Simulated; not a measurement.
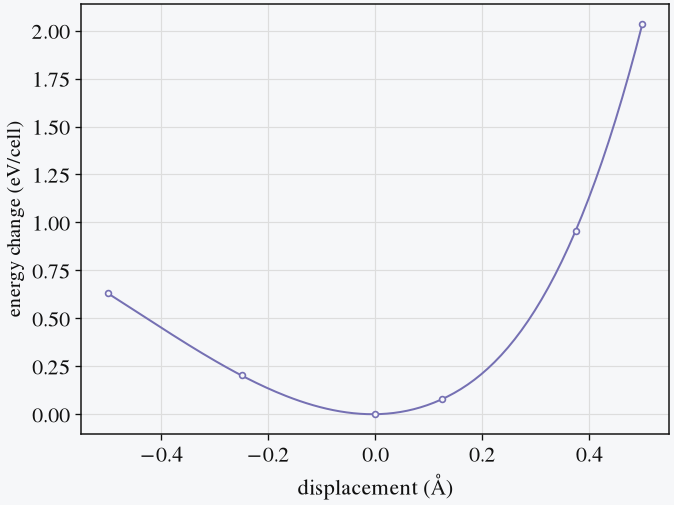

Figure. Energy change against displacement for Zn₂SeS, space group R3m (No. 160).

The energy rises on both sides of the starting structure, which is therefore the lowest of these points. The energy change is 0.63 eV/cell at displacement −0.500 Å and 2.04 eV/cell at 0.500 Å; the lowest computed point is at displacement 0.000 Å (0.00 eV/cell).

Method: all atoms of one element of a crystal moved along a line, all else fixed, by plane-wave density functional theory with PAW datasets, free energies less that of the undisturbed cell; scalar-relativistic. Level: PBEsol, no spin polarisation.

wave cutoff 420 eV; k mesh 9×9×9; occupations Gaussian; smearing width 0.05 eV; k shift (0, 0, 0) (mesh steps); start as given; moved element S; direction (0, 0, −1) (Cartesian unit vector).

Starting cell:
```yaml
crystal:
  lattice:
    - [1.95375, 1.12800, 6.38365]
    - [-1.95375, 1.12800, 6.38365]
    - [0.00000, -2.25600, 6.38365]
  atoms:
    - { symbol: Zn, position: [0.00374, 0.00374, 0.00374] }
    - { symbol: Zn, position: [0.49638, 0.49638, 0.49638] }
    - { symbol: Se, position: [0.62453, 0.62453, 0.62453] }
    - { symbol: S, position: [0.12535, 0.12535, 0.12535] }
```

Note: odd k mesh can miss points on the zone edge; reference crystal is not relaxed.

Timing: 5 of the runs behind this (PBEsol single point; inputs of 4 atoms) needed 19 to 20 s of wall time each (median 19 s), on one thread (processor not recorded). The program was a development build.
